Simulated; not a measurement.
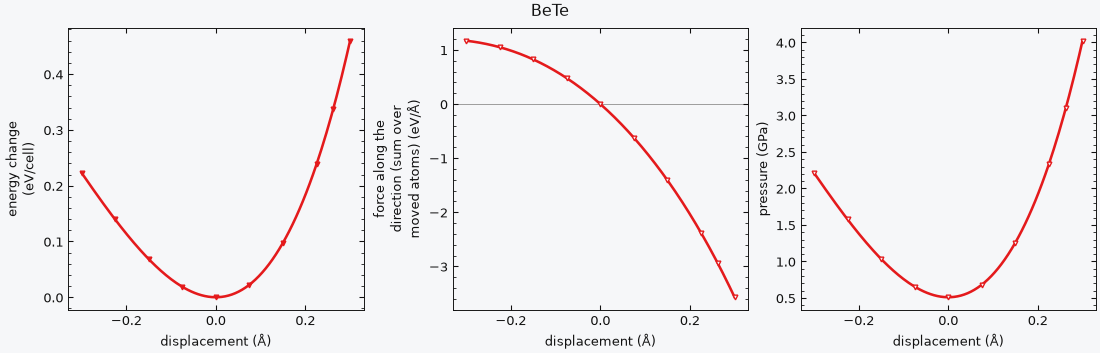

The picture above shows the energy change, force along the direction (sum over moved atoms) and pressure against displacement for BeTe, space group F-43m (No. 216).

Cell as given: a = 3.917 Å, b = 3.917 Å, c = 3.917 Å, α = 60.00°, β = 60.00°, γ = 60.00°; 2 atoms.

Calculation: all atoms of one element of a crystal moved along a line, all else fixed, by plane-wave density functional theory with PAW datasets, free energies less that of the undisturbed cell, pressure positive in compression; scalar-relativistic. Level: LDA, no spin polarisation.

wave cutoff 420 eV; k mesh 8×8×8; occupations Gaussian; smearing width 0.05 eV; k shift (0, 0, 0) (mesh steps); start as given; moved element Te; direction (0.5774, 0.5774, 0.5774) (Cartesian unit vector).

The numbers behind the figure:

```json
{"displacement (Å)": "-0.3000", "energy change (eV/cell)": "0.2233", "force along the direction (sum over moved atoms) (eV/Å)": "1.17", "pressure (GPa)": "2.215"}
{"displacement (Å)": "-0.2250", "energy change (eV/cell)": "0.1395", "force along the direction (sum over moved atoms) (eV/Å)": "1.05", "pressure (GPa)": "1.577"}
{"displacement (Å)": "-0.1500", "energy change (eV/cell)": "0.0685", "force along the direction (sum over moved atoms) (eV/Å)": "0.82", "pressure (GPa)": "1.035"}
{"displacement (Å)": "-0.0750", "energy change (eV/cell)": "0.0188", "force along the direction (sum over moved atoms) (eV/Å)": "0.48", "pressure (GPa)": "0.655"}
{"displacement (Å)": "0.0000", "energy change (eV/cell)": "0.0000", "force along the direction (sum over moved atoms) (eV/Å)": "0.00", "pressure (GPa)": "0.510"}
{"displacement (Å)": "0.0750", "energy change (eV/cell)": "0.0224", "force along the direction (sum over moved atoms) (eV/Å)": "-0.62", "pressure (GPa)": "0.682"}
{"displacement (Å)": "0.1500", "energy change (eV/cell)": "0.0976", "force along the direction (sum over moved atoms) (eV/Å)": "-1.41", "pressure (GPa)": "1.259"}
{"displacement (Å)": "0.2250", "energy change (eV/cell)": "0.2383", "force along the direction (sum over moved atoms) (eV/Å)": "-2.38", "pressure (GPa)": "2.336"}
{"displacement (Å)": "0.2625", "energy change (eV/cell)": "0.3380", "force along the direction (sum over moved atoms) (eV/Å)": "-2.94", "pressure (GPa)": "3.097"}
{"displacement (Å)": "0.3000", "energy change (eV/cell)": "0.4599", "force along the direction (sum over moved atoms) (eV/Å)": "-3.57", "pressure (GPa)": "4.024"}
```

Keep in mind: reference crystal is not relaxed.

Cost: 10 of the runs behind this (LDA single point; inputs of 2 atoms) took 0.74 to 1.9 s of wall time each (median 1.4 s), on one thread (processor not recorded). Launch command: `dft run input.yaml --threads 1 --pin off --max-ram 1228MiB --backend cpu --events-out ev --progress --plain --runs-dir out`. The program was a development build.
